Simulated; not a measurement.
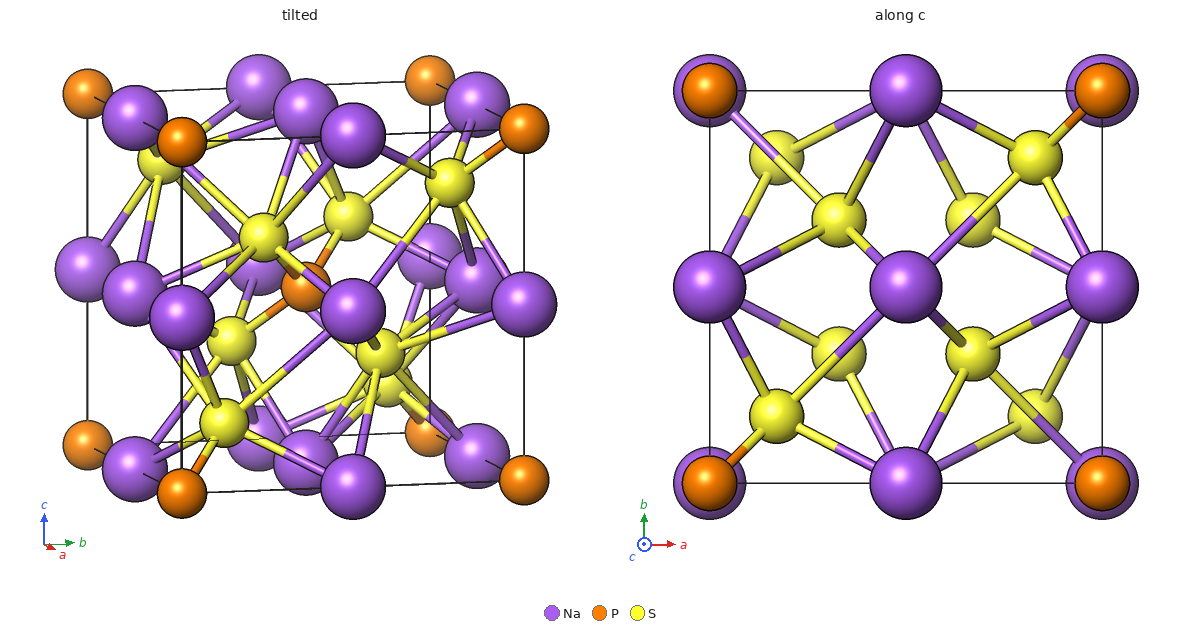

View slightly off an axis and along the c axis, drawn as a ball-and-stick model. The parallelepiped is the conventional unit cell.

Na$_{3}$PS$_{4}$, space group I-43m (No. 217), a = 6.972 Å, b = 6.972 Å, c = 6.972 Å, α = 90.00°, β = 90.00°, γ = 90.00°. The structure comes from a structure listed in the Materials Project. Earlier steps of the study, as a rule a relaxation of our own, may have changed the cell and positions, so they can lie some per cent off the listed ones. It was run through an electronic-structure code as a DFT input.

This one geometry was computed with an electronic-structure code (DFT, plane waves, PAW) at four levels of theory: r2SCAN, PBE0, PBE and HSE06. It was relaxed beforehand with r2SCAN.

How does the band gap change with the level of theory?

PBE: a gap of 2.29 eV, direct; r2SCAN: a gap of 2.69 eV, direct; HSE06: a gap of 3.39 eV, direct; PBE0: a gap of 4.11 eV, direct.

Collect the results in a table.

| level | cutoff (eV) | k-mesh of the run's cell | gap (eV) | pressure (GPa) |
| --- | --- | --- | --- | --- |
| r2SCAN | 500 | 6×6×6 | 2.69 | 0.0 |
| PBE0 | 420 | 4×4×4 | 4.11 | 0.0 |
| PBE | 420 | 6×6×6 | 2.29 | 1.4 |
| HSE06 | 420 | 4×4×4 | 3.39 | 0.1 |

Gaps are taken on the k-mesh, the band path or extra points of each run.

Wall times with 8 atoms in the input: r2SCAN single point, 4.9 s; PBE band structure, 5.1 s; PBE0 single point, 40 s; HSE06 single point, 40 s. They ran on 4 threads of Arm Neoverse V2. Launch command: `dft run input.yaml --threads 4 --pin off --max-ram 5529MiB --backend cpu --events-out ev --progress --plain --runs-dir out`. This isn't a like-for-like benchmark. The hosts were shared, and the program was a development build.
